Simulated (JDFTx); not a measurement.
**Geometry relaxation of Mo (part 2 of 2)**

The same run, continued: Mo (1 atom in the cell); Kohn-Sham DFT of a periodic cell, LDA, SG15-PBE-1.2, no spin polarisation (JDFTx 1.7.0 (patched build)); cutoff 1088.45 eV, 6×6×6 k-mesh, fermi-dirac of 0.05 eV. The structure derives from a Materials Project entry.

Geometry of the input (Å; fractional positions):
```
-1.5838  1.5838  1.5838
1.5838  -1.5838  1.5838
1.5838  1.5838  -1.5838
Mo 0.0000  0.0000  0.0000
```

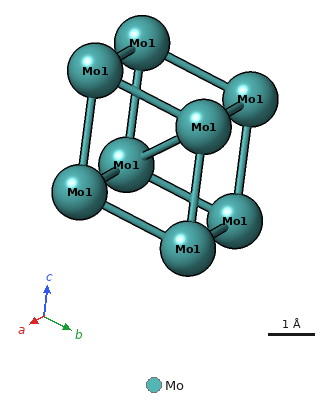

*The geometry at step 2 of the log (ball-and-stick view of the cell of the calculation, seen slightly off an axis; atoms are numbered from 1 in the order of the input).*

## Output, continued
```
-------- Electronic minimization -----------
Will mix electronic density at each iteration.
	FillingsUpdate:  mu: +0.765412924  nElectrons: 14.000000
	FillingsUpdate:  mu: +0.822158848  nElectrons: 14.000000
SCF: Cycle:  0   F: -68.507743805399159   dF: -9.078e-03   |Residual|: 1.119e-01   |deigs|: 1.489e-03
	FillingsUpdate:  mu: +0.809542124  nElectrons: 14.000000
SCF: Cycle:  1   F: -68.514945411138896   dF: -7.202e-03   |Residual|: 3.799e-02   |deigs|: 2.074e-02
	FillingsUpdate:  mu: +0.804550348  nElectrons: 14.000000
SCF: Cycle:  2   F: -68.515711800714968   dF: -7.664e-04   |Residual|: 4.607e-03   |deigs|: 8.711e-03
	FillingsUpdate:  mu: +0.805565819  nElectrons: 14.000000
SCF: Cycle:  3   F: -68.515723632209429   dF: -1.183e-05   |Residual|: 1.078e-03   |deigs|: 1.310e-03
	FillingsUpdate:  mu: +0.805414918  nElectrons: 14.000000
SCF: Cycle:  4   F: -68.515724388357157   dF: -7.561e-07   |Residual|: 6.690e-04   |deigs|: 3.045e-04
	FillingsUpdate:  mu: +0.805483878  nElectrons: 14.000000
SCF: Cycle:  5   F: -68.515724695946460   dF: -3.076e-07   |Residual|: 7.131e-05   |deigs|: 1.342e-04
	FillingsUpdate:  mu: +0.805486152  nElectrons: 14.000000
SCF: Cycle:  6   F: -68.515724715163344   dF: -1.922e-08   |Residual|: 1.218e-04   |deigs|: 1.568e-05
	FillingsUpdate:  mu: +0.805486991  nElectrons: 14.000000
SCF: Cycle:  7   F: -68.515724722589894   dF: -7.427e-09   |Residual|: 3.311e-05   |deigs|: 5.485e-06
	FillingsUpdate:  mu: +0.805479195  nElectrons: 14.000000
SCF: Cycle:  8   F: -68.515724724837199   dF: -2.247e-09   |Residual|: 2.415e-05   |deigs|: 1.283e-05
	FillingsUpdate:  mu: +0.805482060  nElectrons: 14.000000
SCF: Cycle:  9   F: -68.515724725571914   dF: -7.347e-10   |Residual|: 8.685e-06   |deigs|: 4.743e-06
	FillingsUpdate:  mu: +0.805481803  nElectrons: 14.000000
SCF: Cycle: 10   F: -68.515724725656725   dF: -8.481e-11   |Residual|: 1.287e-05   |deigs|: 5.229e-07
SCF: Converged (|Delta E|<1.000000e-09 for 2 iters).

Setting wave functions to eigenvectors of Hamiltonian
# Lattice vectors:
R =
[     -2.94303      2.94303      2.94303  ]
[      2.94303     -2.94303      2.94303  ]
[      2.94303      2.94303     -2.94303  ]
unit cell volume = 101.964

# Strain tensor in Cartesian coordinates:
[   -0.0166827            0            0  ]
[            0   -0.0166827            0  ]
[            0            0   -0.0166827  ]

# Stress tensor in Cartesian coordinates [Eh/a0^3]:
[  -5.9258e-06            0            0  ]
[            0  -5.9258e-06            0  ]
[            0            0  -5.9258e-06  ]

# Ionic positions in lattice coordinates:
ion Mo   0.000000000000000   0.000000000000000   0.000000000000000 1

# Forces in Cartesian coordinates:
force Mo  -0.000000000000000  -0.000000000000000   0.000000000000000 1

# Energy components:
   Eewald =      -60.5913543561347296
       EH =        8.7748632325020388
     Eloc =      -35.4378891193644492
      Enl =        5.2640410912994380
      Exc =       -7.7653416414372076
       KE =       21.2399917371422795
-------------------------------------
     Etot =      -68.5156890559926381
       TS =        0.0000356696640807
-------------------------------------
        F =      -68.5157247256567246

LatticeMinimize: Iter:   2  F: -68.515724725656725  |grad|_K:  2.203e-04  alpha:  1.000e+00  linmin:  1.000e+00

-------- Electronic minimization -----------
Will mix electronic density at each iteration.
	FillingsUpdate:  mu: +0.805481803  nElectrons: 14.000000
	FillingsUpdate:  mu: +0.804748281  nElectrons: 14.000000
SCF: Cycle:  0   F: -68.515723398920670   dF: -1.184e-06   |Residual|: 1.389e-03   |deigs|: 2.222e-07
	FillingsUpdate:  mu: +0.804918927  nElectrons: 14.000000
SCF: Cycle:  1   F: -68.515724794563425   dF: -1.396e-06   |Residual|: 4.772e-04   |deigs|: 2.704e-04
	FillingsUpdate:  mu: +0.804973923  nElectrons: 14.000000
SCF: Cycle:  2   F: -68.515724906157885   dF: -1.116e-07   |Residual|: 9.009e-05   |deigs|: 9.843e-05
	FillingsUpdate:  mu: +0.804965634  nElectrons: 14.000000
SCF: Cycle:  3   F: -68.515724908842259   dF: -2.684e-09   |Residual|: 1.563e-05   |deigs|: 7.781e-06
	FillingsUpdate:  mu: +0.804964557  nElectrons: 14.000000
SCF: Cycle:  4   F: -68.515724909165073   dF: -3.228e-10   |Residual|: 3.616e-06   |deigs|: 7.597e-07
	FillingsUpdate:  mu: +0.804964059  nElectrons: 14.000000
SCF: Cycle:  5   F: -68.515724909228624   dF: -6.355e-11   |Residual|: 1.116e-06   |deigs|: 9.757e-07
SCF: Converged (|Delta E|<1.000000e-09 for 2 iters).

Setting wave functions to eigenvectors of Hamiltonian
# Lattice vectors:
R =
[     -2.94358      2.94358      2.94358  ]
[      2.94358     -2.94358      2.94358  ]
[      2.94358      2.94358     -2.94358  ]
unit cell volume = 102.021

# Strain tensor in Cartesian coordinates:
[   -0.0164998            0            0  ]
[            0   -0.0164998            0  ]
[            0            0   -0.0164998  ]

# Stress tensor in Cartesian coordinates [Eh/a0^3]:
[ -3.94403e-07            0            0  ]
[            0 -3.94403e-07            0  ]
[            0            0 -3.94403e-07  ]

# Ionic positions in lattice coordinates:
ion Mo   0.000000000000000   0.000000000000000   0.000000000000000 1

# Forces in Cartesian coordinates:
force Mo   0.000000000000000   0.000000000000000  -0.000000000000000 1

# Energy components:
   Eewald =      -60.5800843136894684
       EH =        8.7790060170246615
     Eloc =      -35.4525327428993648
      Enl =        5.2639574574785577
      Exc =       -7.7649464026177419
       KE =       21.2389108515420126
-------------------------------------
     Etot =      -68.5156891331613309
       TS =        0.0000357760672974
-------------------------------------
        F =      -68.5157249092286236

LatticeMinimize: Iter:   3  F: -68.515724909228624  |grad|_K:  1.467e-05  alpha:  1.000e+00  linmin: -1.000e+00

-------- Electronic minimization -----------
Will mix electronic density at each iteration.
	FillingsUpdate:  mu: +0.804964059  nElectrons: 14.000000
	FillingsUpdate:  mu: +0.804917705  nElectrons: 14.000000
SCF: Cycle:  0   F: -68.515724904376071   dF: -5.086e-09   |Residual|: 4.292e-05   |deigs|: 4.631e-10
	FillingsUpdate:  mu: +0.804923396  nElectrons: 14.000000
SCF: Cycle:  1   F: -68.515724907897933   dF: -3.522e-09   |Residual|: 5.870e-05   |deigs|: 8.755e-06
	FillingsUpdate:  mu: +0.804915679  nElectrons: 14.000000
SCF: Cycle:  2   F: -68.515724902008358   dF: +5.890e-09   |Residual|: 1.108e-04   |deigs|: 1.282e-05
	FillingsUpdate:  mu: +0.804928387  nElectrons: 14.000000
SCF: Cycle:  3   F: -68.515724909385611   dF: -7.377e-09   |Residual|: 2.765e-05   |deigs|: 2.143e-05
	FillingsUpdate:  mu: +0.804928527  nElectrons: 14.000000
SCF: Cycle:  4   F: -68.515724909548325   dF: -1.627e-10   |Residual|: 2.391e-05   |deigs|: 3.488e-07
	FillingsUpdate:  mu: +0.804929962  nElectrons: 14.000000
SCF: Cycle:  5   F: -68.515724909857113   dF: -3.088e-10   |Residual|: 1.240e-05   |deigs|: 2.482e-06
SCF: Converged (|Delta E|<1.000000e-09 for 2 iters).

Setting wave functions to eigenvectors of Hamiltonian
# Lattice vectors:
R =
[     -2.94362      2.94362      2.94362  ]
[      2.94362     -2.94362      2.94362  ]
[      2.94362      2.94362     -2.94362  ]
unit cell volume = 102.024

# Strain tensor in Cartesian coordinates:
[   -0.0164882            0            0  ]
[            0   -0.0164882            0  ]
[            0            0   -0.0164882  ]

# Stress tensor in Cartesian coordinates [Eh/a0^3]:
[  1.89546e-07            0            0  ]
[            0  1.89546e-07            0  ]
[            0            0  1.89546e-07  ]

# Ionic positions in lattice coordinates:
ion Mo   0.000000000000000   0.000000000000000   0.000000000000000 1

# Forces in Cartesian coordinates:
force Mo   0.000000000000000   0.000000000000000  -0.000000000000000 1

# Energy components:
   Eewald =      -60.5793712093808594
       EH =        8.7793036182085267
     Eloc =      -35.4535426781453324
      Enl =        5.2639636355279773
      Exc =       -7.7649273669173775
       KE =       21.2388848726524628
-------------------------------------
     Etot =      -68.5156891280546176
       TS =        0.0000357818024976
-------------------------------------
        F =      -68.5157249098571128

LatticeMinimize: Iter:   4  F: -68.515724909857113  |grad|_K:  7.050e-06  alpha:  1.000e+00  linmin:  1.000e+00
LatticeMinimize: Converged (|Delta F|<1.000000e-06 for 2 iters).

Dumping 'run.eigStats' ...
	eMin: -1.441433 at state 0 ( [ +0.000000 +0.000000 +0.000000 ] spin 0 )
	HOMO: +0.797128 at state 1 ( [ +0.000000 +0.000000 +0.166667 ] spin 0 )
	mu  : +0.804930
	LUMO: +0.813928 at state 10 ( [ +0.166667 +0.333333 -0.333333 ] spin 0 )
	eMax: +1.598615 at state 2 ( [ +0.000000 +0.000000 +0.333333 ] spin 0 )
	HOMO-LUMO gap: +0.016800
	Optical gap  : +0.050094 at state 1 ( [ +0.000000 +0.000000 +0.166667 ] spin 0 )
Done!
```

## Trajectory as extended XYZ (Å, eV, eV/Å), 5 frames, from step=0 to step=4
```
1
Lattice="-1.5838 1.5838 1.5838 1.5838 -1.5838 1.5838 1.5838 1.5838 -1.5838" Properties=species:S:1:pos:R:3:forces:R:3 step=0 energy=-1864.37394
Mo    0.0000    0.0000    0.0000    0.0000   0.0000   0.0000
1
Lattice="-1.5804 1.5804 1.5804 1.5804 -1.5804 1.5804 1.5804 1.5804 -1.5804" Properties=species:S:1:pos:R:3:forces:R:3 step=1 energy=-1864.38210
Mo    0.0000    0.0000    0.0000    0.0000   0.0000   0.0000
1
Lattice="-1.5574 1.5574 1.5574 1.5574 -1.5574 1.5574 1.5574 1.5574 -1.5574" Properties=species:S:1:pos:R:3:forces:R:3 step=2 energy=-1864.40785
Mo    0.0000    0.0000    0.0000    0.0000   0.0000   0.0000
1
Lattice="-1.5577 1.5577 1.5577 1.5577 -1.5577 1.5577 1.5577 1.5577 -1.5577" Properties=species:S:1:pos:R:3:forces:R:3 step=3 energy=-1864.40785
Mo    0.0000    0.0000    0.0000    0.0000   0.0000   0.0000
1
Lattice="-1.5577 1.5577 1.5577 1.5577 -1.5577 1.5577 1.5577 1.5577 -1.5577" Properties=species:S:1:pos:R:3:forces:R:3 step=4 energy=-1864.40785
Mo    0.0000    0.0000    0.0000    0.0000   0.0000   0.0000
```

## Results in brief

```tsv
quantity	value
outcome	converged
space group (tolerance 0.01 Å)	Im-3m (229)
electrons treated	14
free energy	−1864.4079 eV
Fermi energy	21.903 eV
gap on the k-point mesh	none (metallic)
pressure	−0.01 GPa
final volume	15.12 Å³
largest force (length of the vector) at the end	under 0.001 eV/Å
final cell	a = 2.698 Å, b = 2.698 Å, c = 2.698 Å, α = 109.47°, β = 109.47°, γ = 109.47°
```

## Remarks

Notes on the run: WARNING: this pseudopotential is for another kind of functional than that of the calculation, 'lda-PW'. Points of doubt noted for this run: coarse mesh.

Hardware: one thread of Intel Xeon 6975P-C (Granite Rapids). The host was shared with other jobs.
